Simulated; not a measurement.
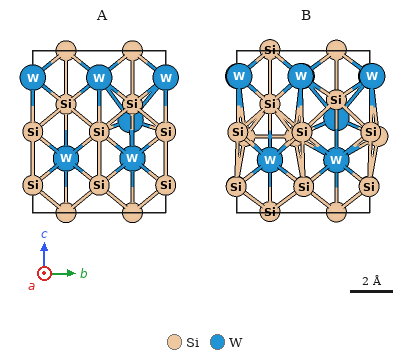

Two geometries of a defect cell of composition Si₁₆W₉, drawn at one scale. One is the start of a relaxation, the other its converged end. A ball-and-stick model of the cell of the calculation (origin shifted), seen along the a axis.

Level of theory: DFT PBE, scalar-relativistic, plane waves, PAW. Set-up: plane-wave cutoff 420 eV; k-point mesh 4 × 4 × 3; occupations gaussian; smearing width 0.1 eV; mesh shifted by (0.5, 0.5, 0); no spin polarisation; atoms relaxed in a fixed cell; force threshold 0.02 eV/Å; at most 60 steps.

**Which of the two is the end point?**

Structure B is the relaxed one. Case: W interstitial, charge +0, atoms relaxed. The largest move is that of a Si atom, 0.47 Å along [0 −2 −1]. Largest moves by element: Si 0.47 Å, W 0.14 Å. The cell doesn't change. Some distances before and after: Si–Si 3.229 → 2.420 Å, Si–Si 2.643 → 3.366 Å, Si–W 1.624 → 2.207 Å, Si–W 1.767 → 2.207 Å. Over 5 accepted moves (6 points after the start) the energy falls by 21.952 eV per cell of the calculation. Largest force component: 38 eV/Å at the start, 0.019 eV/Å at the end. The line search rejected the trial step at point 5 of the run, counted from 0. Cost: 3.6 min on 4 threads of Intel(R) Xeon(R) Platinum 8259CL CPU @ 2.50GHz (Skylake/Cascade Lake) (shared host), peak memory 1.5 GiB.

Limits of the set-up: the periodic images lie only 6.5 Å apart, so the values are limited by the cell's size.
